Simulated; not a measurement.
**AlZn₁₅Se₁₆ (cell with a defect): density, localisation and related maps**

Input

```
crystal:
  lattice:
    - [5.7317610629, -5.7317610629, 5.7317610629]
    - [-5.7317610629, 5.7317610629, 5.7317610629]
    - [-5.7317610629, -5.7317610629, -5.7317610629]
  atoms:
    - { symbol: Al, position: [0.25, 0.75, 0.0], spin: 0.2 }
    - { symbol: Zn, position: [0.5, 0.75, 0.75] }
    - { symbol: Zn, position: [0.75, 0.75, 0.5] }
    - { symbol: Zn, position: [0.0, 0.0, 1.0] }
    - { symbol: Zn, position: [0.25, 0.0, 0.75] }
    - { symbol: Zn, position: [0.0, 0.75, 0.25] }
    - { symbol: Zn, position: [0.75, 0.25, 0.0] }
    - { symbol: Zn, position: [0.5, 0.0, 0.5] }
    - { symbol: Zn, position: [0.75, 0.0, 0.25] }
    - { symbol: Zn, position: [0.0, 0.25, 0.75] }
    - { symbol: Zn, position: [0.5, 0.5, 0.0] }
    - { symbol: Zn, position: [0.25, 0.25, 0.5] }
    - { symbol: Zn, position: [0.75, 0.5, 0.75] }
    - { symbol: Zn, position: [0.5, 0.25, 0.25] }
    - { symbol: Zn, position: [0.0, 0.5, 0.5] }
    - { symbol: Zn, position: [0.25, 0.5, 0.25] }
    - { symbol: Se, position: [0.25, 0.0, 0.0], spin: 0.2 }
    - { symbol: Se, position: [0.5, 0.0, 0.75] }
    - { symbol: Se, position: [0.75, 0.0, 0.5] }
    - { symbol: Se, position: [0.0, 0.25, 0.0] }
    - { symbol: Se, position: [0.25, 0.25, 0.75] }
    - { symbol: Se, position: [0.0, 0.0, 0.25] }
    - { symbol: Se, position: [0.75, 0.5, 0.0] }
    - { symbol: Se, position: [0.5, 0.25, 0.5] }
    - { symbol: Se, position: [0.75, 0.25, 0.25] }
    - { symbol: Se, position: [0.0, 0.5, 0.75], spin: 0.2 }
    - { symbol: Se, position: [0.5, 0.75, 0.0], spin: 0.2 }
    - { symbol: Se, position: [0.25, 0.5, 0.5] }
    - { symbol: Se, position: [0.75, 0.75, 0.75] }
    - { symbol: Se, position: [0.5, 0.5, 0.25] }
    - { symbol: Se, position: [0.0, 0.75, 0.5] }
    - { symbol: Se, position: [0.25, 0.75, 0.25], spin: 0.2 }
  host:
    lattice:
      - [0.0, 2.8658805314, 2.8658805314]
      - [2.8658805314, 0.0, 2.8658805314]
      - [2.8658805314, 2.8658805314, 0.0]
    atoms:
      - { symbol: Zn, position: [0.0, 0.0, 0.0] }
      - { symbol: Se, position: [0.75, 0.75, 0.75] }
basis:
  ecutwfc: 420
  xc_grid: 2
kpoints:
  mp_grid: { grid: [2, 2, 2], shift: [0.5, 0.5, 0.5] }
hamiltonian:
  xc: pbe
scf:
  occupations: { method: gaussian, width: 0.02 }
  lower_state_search: "off"
output:
  forces: true
  stress: false
  eigenvalues: true
  populations: true
  charged_corrections:
    defect_position: [0.25, 0.75, 0.0]
    epsilon: [[10.7895, 0.0, 0.0], [0.0, 10.7895, 0.0], [0.0, 0.0, 10.7895]]
  write_density: true
  write_potential: true
  elf: true
  volumetric_format: npy
magnetization:
  spin_polarized: true
relax:
  adjacent_minimum: "off"
  f_tol: 0.03
  max_steps: 40
```

Run with:

```sh
dft run input.yaml --threads 8 --pin off --max-ram 16384MiB --backend cpu --events-out ev --progress --plain --runs-dir out
```

The fields are those of the run's last geometry, not of the input's.

The SCF solution may not be the lowest one; the program warned that a starting moment wasn't kept; spin-polarised, but the moments vanished.

Level of theory: DFT PBE, scalar-relativistic, plane waves, PAW.

Core electrons are frozen (PAW), and the valence fields are smoothed inside the atomic spheres.

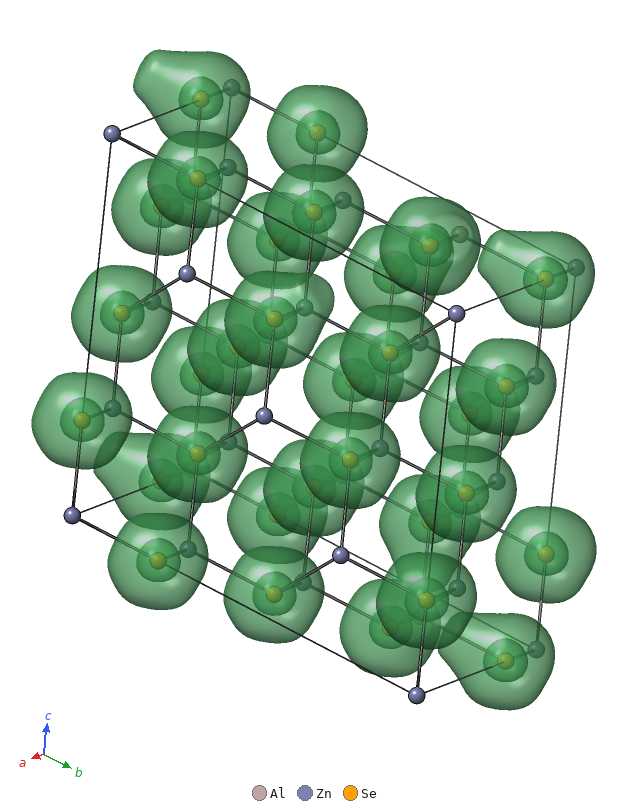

Figure 1. Isosurface of the ELF at 0.65 (green), seen slightly off an axis. Only the valence region is drawn (cores and ρ < 0.01 e/Å³ removed). Sticks mark near contacts.

Describe the localisation domains.

At this value the surface marks out four regions on Se in which the atom's valence shell and bonds are merged and twelve regions wrapped around Se (the valence shell of each), counted in one cell of 32 atoms. Regions shared between cells count once. Along the contacts the grid gives the following. Al–Se (2.47 Å): the ELF peaks at about 0.90 between the atoms. Zn–Se (2.47 Å): the ELF is about 0.60 at the midpoint.

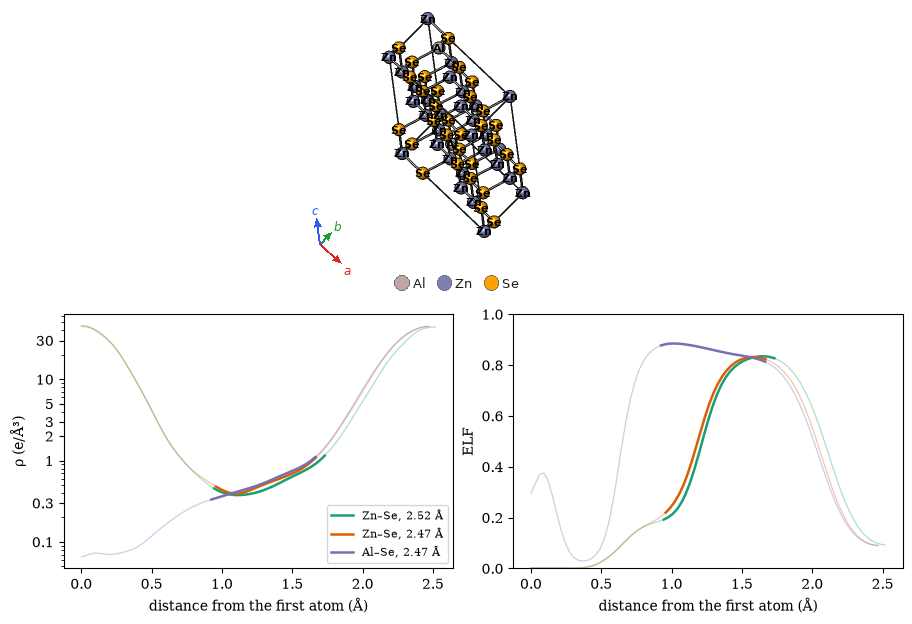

Figure 2. Valence pseudo-density and ELF along straight lines between neighbouring atoms. Thin, pale parts lie inside the atomic spheres. The structure is drawn too.

What can be read from the curves?

Zn–Se (2.52 Å): ρ is about 0.41 e/Å³ halfway; the ELF is about 0.60 at the midpoint.
Zn–Se (2.47 Å): ρ at the midpoint is about 0.46 e/Å³, with its minimum of 0.39 e/Å³ about 1.1 Å from Zn; the ELF is about 0.60 at the midpoint.
Al–Se (2.47 Å): ρ is about 0.48 e/Å³ halfway; the ELF peaks at about 0.90 between the atoms.

The PBE relaxation behind this (32 atoms in its input) took 3.7 min on 8 threads of Arm Neoverse V1, with a peak memory of 3.9 GiB. The machine was shared, and the program was a development build.
